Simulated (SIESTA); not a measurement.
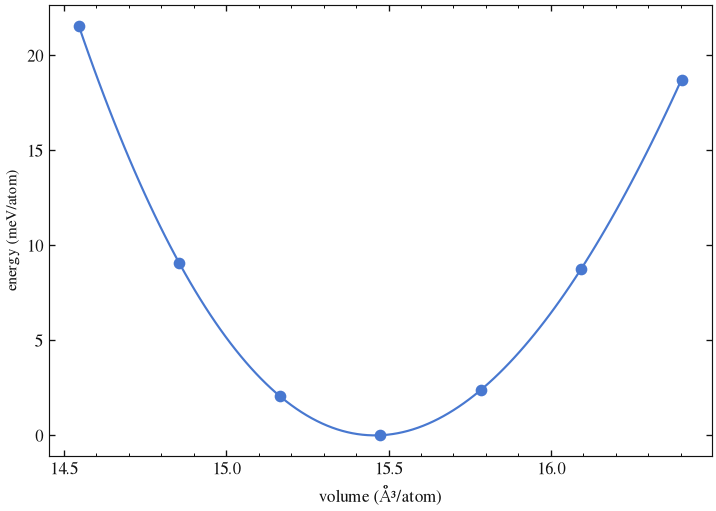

Plotted: energy against volume for TiAl₃, space group Pm-3m (No. 221).

Starting cell:
```xyz
4
Lattice="3.9557 0.0000 0.0000 0.0000 3.9557 0.0000 0.0000 0.0000 3.9557" Properties=species:S:1:pos:R:3 pbc="T T T"
Ti    0.0000    0.0000    0.0000
Al    0.0000    1.9778    1.9778
Al    1.9778    0.0000    1.9778
Al    1.9778    1.9778    0.0000
```

Computed with SIESTA 5.4.2: DFT in numerical atomic orbitals with pseudopotentials, no spin polarisation; energies at scaled volumes of the given cell, shape and fractions fixed, counted from the fit's minimum, third-order Birch-Murnaghan fit. Level: PBEsol.

k mesh 7×7×7; occupations Fermi–Dirac; smearing width 0.05 eV; potentials PseudoDojo 0.4 standard, converted to PSML, two zetas on semicore shells; program settings basis DZP, mesh cutoff 800 Ry.

How stiff is the solid, and where is its volume at rest?

A third-order Birch–Murnaghan fit gives V0 = 15.46 Å³/atom, B0 = 115 GPa and B′ = 4.2.

Note: mulliken charges mean little with such far-reaching orbitals.

The PBEsol equation of state behind this (4 atoms in its input) took 27 min of wall time on one thread of Intel Xeon 6975P-C (Granite Rapids). The host was shared with other jobs, which can slow a run.
